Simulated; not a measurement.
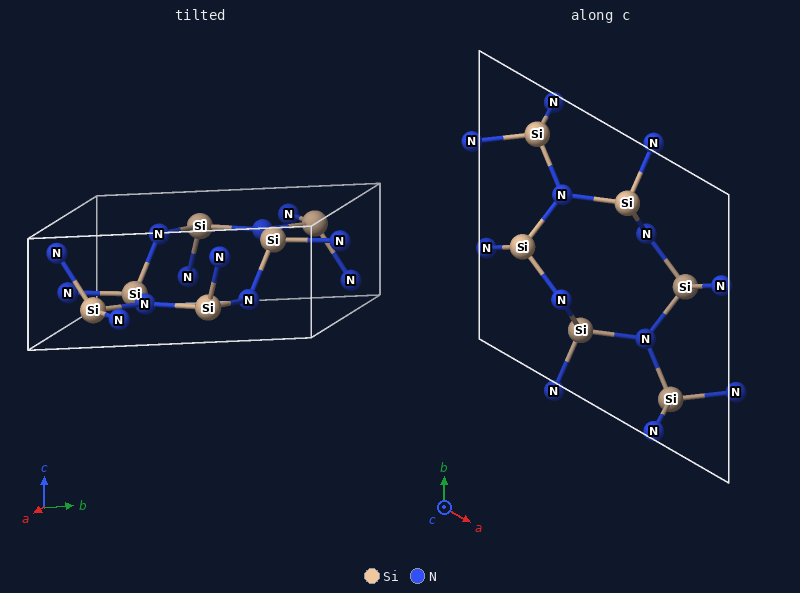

This ball-and-stick model is shown slightly off an axis and along the c axis. Thin lines show the conventional unit cell, with boundary atoms drawn in all their periodic places.

The bonds drawn are N–Si up to 2.11 Å (cut-off distances).

Which compound is drawn?

Si$_{3}$N$_{4}$. The cell holds 6 Si, 8 N, counting shared atoms by their share.

Which space group does it belong to?

P6_3/m (No. 176), with Si on 6h, N on 6h and N on 2d.

Is the bonded network molecular, chain-like, layered or three-dimensional?

The bonds build a three-dimensional framework.

It goes back to a structure as deposited in the Crystallography Open Database. The atoms were relaxed in a fixed cell with DFT, PBE, plane-wave PAW, scalar-relativistic.

At this level of theory the cell isn't at rest (compressed, at 6 GPa), so its distances can differ from those at equilibrium, the more so the softer the solid.

Cost: the run behind this (14 atoms in its input) needed 51 s of wall time on one thread of AMD EPYC 9R45 (Zen 5). The host was shared with other jobs. The program was a development build.
